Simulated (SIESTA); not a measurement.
**WO₃: 7 runs along one coordinate**

System: WO₃ (8 atoms in the cell).
Method: Kohn-Sham DFT of a periodic cell, LDA, PseudoDojo 0.4 standard, converted to PSML, no spin polarisation (SIESTA 5.4.2).

The 7 runs differ only in the geometry, by an even scaling of the cell at fixed fractional positions. The structure derives from an entry of the Crystallography Open Database.

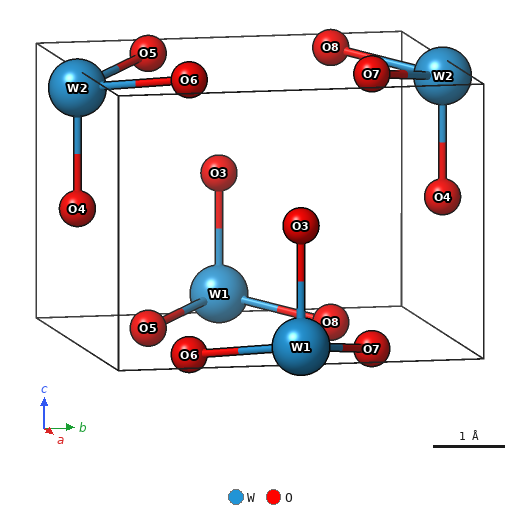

Figure 1. The structure of run 4 (ball-and-stick view of the cell of the calculation, seen slightly off an axis; atoms are numbered from 1 in the order of the input). An atom can appear more than once, as a periodic image.

### Input of run 4
```
SystemName                      WO3
SystemLabel                     WO3
NumberOfSpecies                 2
NumberOfAtoms                   8
%block ChemicalSpeciesLabel
  1  74 W
  2   8 O
%endblock ChemicalSpeciesLabel

LatticeConstant                 1.0 Ang
%block LatticeVectors
     5.3031000000     0.0000000000     0.0000000000
     0.0000000000     5.3031000000     0.0000000000
     0.0000000000     0.0000000000     3.9348000000
%endblock LatticeVectors
AtomicCoordinatesFormat         Fractional
%block AtomicCoordinatesAndAtomicSpecies
     0.0000000000     0.5000000000     0.0664000000  1  W
     0.5000000000     0.0000000000     0.9336000000  1  W
     0.0000000000     0.5000000000     0.5060000000  2  O
     0.5000000000     0.0000000000     0.4940000000  2  O
     0.2500000000     0.2500000000     0.0000000000  2  O
     0.7500000000     0.2500000000     0.0000000000  2  O
     0.7500000000     0.7500000000     0.0000000000  2  O
     0.2500000000     0.7500000000     0.0000000000  2  O
%endblock AtomicCoordinatesAndAtomicSpecies

%block kgrid.MonkhorstPack
    4   0   0  0.0
    0   4   0  0.0
    0   0   5  0.0
%endblock kgrid.MonkhorstPack
XC.Functional                   LDA
XC.Authors                      PW92
PAO.BasisSize                   DZP
PAO.EnergyShift                 0.003 Ry
Mesh.Cutoff                     800 Ry
OccupationFunction              FD
ElectronicTemperature           0.05 eV
MaxSCFIterations                120
SCF.MustConverge                false
SCF.Mixer.Method                Pulay
SCF.Mixer.Weight                0.25
SCF.Mixer.History               8
SCF.DM.Tolerance                5.0e-05
SCF.H.Tolerance                 1.0e-03 eV
WriteForces                     true
Charge.Mulliken                 end
%block PAO.Basis
  W 5
  n=5 0 2
    3.045 0.000
  n=6 0 2
    7.565 0.000
  n=5 1 2
    3.655 0.000
  n=6 1 1
    7.565
  n=5 2 2
    6.615 0.000
%endblock PAO.Basis
```

Command:
```bash
siesta WO3.fdf > WO3.out 2>&1
```

Run 5 differs from it as follows:
```diff
-     5.3031000000     0.0000000000     0.0000000000
-     0.0000000000     5.3031000000     0.0000000000
-     0.0000000000     0.0000000000     3.9348000000
+     5.3382208911     0.0000000000     0.0000000000
+     0.0000000000     5.3382208911     0.0000000000
+     0.0000000000     0.0000000000     3.9608590376
```

### Results, with one run withheld

| run | volume per atom (Å³) | free energy per atom, from the lowest run given (meV) | pressure (GPa) | gap on the mesh (eV) |
| --- | --- | --- | --- | --- |
| 1 | 13.002 | 71.44 | 23.25 | 0.29 |
| 2 | 13.279 | 37.24 | 16.50 | 0.28 |
| 3 | 13.556 | 14.07 | 10.45 | 0.26 |
| 4 | 13.832 | 0.78 | 5.04 | 0.25 |
| 5 | 14.109 | ? | ? | ? |
| 6 | 14.386 | 0.00 | −4.24 | 0.22 |
| 7 | 14.662 | 10.78 | −8.17 | 0.21 |

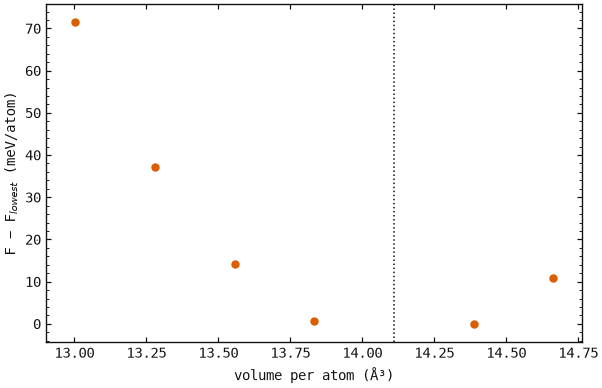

Figure 2. Free energy per atom of the runs given; the dotted line marks run 5.

Estimate the energy of run 5 from the others.

A cubic polynomial in V^(−2/3) (the Birch–Murnaghan form), fitted to the 6 runs given, misses them by at most 0.01 meV per atom. With x = V^(−2/3) − 0.17410 Å⁻², it reads F = 3.1329 + 4653.5 x + 8.0348e+05 x² + 7.64e+05 x³ (meV per atom). At run 5 it gives −3.62 meV per atom, and the run itself gives −3.61. The slope of the fit gives a pressure −dF/dV of 0.15 GPa there, and the run prints 0.15 GPa. The fit has its minimum at 14.118 Å³ per atom, where V d²F/dV² gives 236 GPa. Cell shape and fractional positions are held, so this is the stiffness under even scaling; the relaxed bulk modulus wasn't computed. The gap on the mesh goes, without turning, from 0.29 eV in run 1 to 0.21 eV in run 7; run 5 has 0.23 eV. These are gaps of this functional on this mesh, which can miss the band edges; they aren't the measured gap.

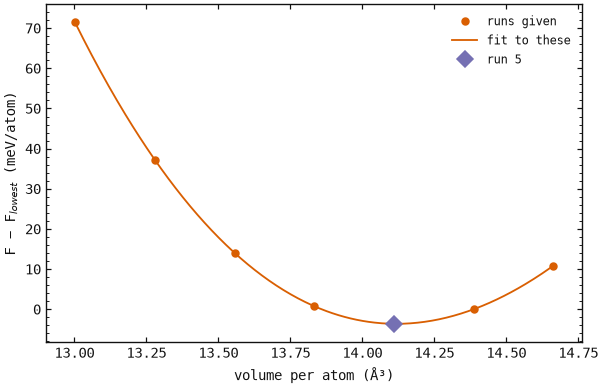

Figure 3. The fit and the withheld run.

### Some lines of the output (run 5)
```
[...]
outcell: Cell volume (Ang**3)        :    112.8710
stepf: Fermi-Dirac step function
siesta: Etot    =     -6792.686039
siesta: FreeEng =     -6792.686039
        iscf     Eharris(eV)        E_KS(eV)     FreeEng(eV)     dDmax    Ef(eV) dHmax(eV)
siesta: E_KS(eV) =            -6827.0001
siesta: E_KS - E_eggbox =     -6827.0001
siesta: Etot    =     -6827.000091
siesta: FreeEng =     -6827.003673
siesta:         Fermi =      -6.787139
siesta: Cell volume =        112.871025 Ang**3
    Orbital volume contribution        =           3.945153 eV
```

Notes: Points of doubt noted for this run: mulliken charges of long orbitals. Spin–orbit coupling is left out, which matters for W. With a small basis of atomic orbitals these values can differ much from converged plane-wave results.

Cost: 7 timed runs behind this (LDA single point; inputs of 8 atoms) took 68 to 74 s of wall time each (median 71 s), on one thread of Arm Neoverse V2. Launch command of the longest: `siesta < WO3.fdf > WO3.out 2>&1`. The hosts were shared with other jobs.
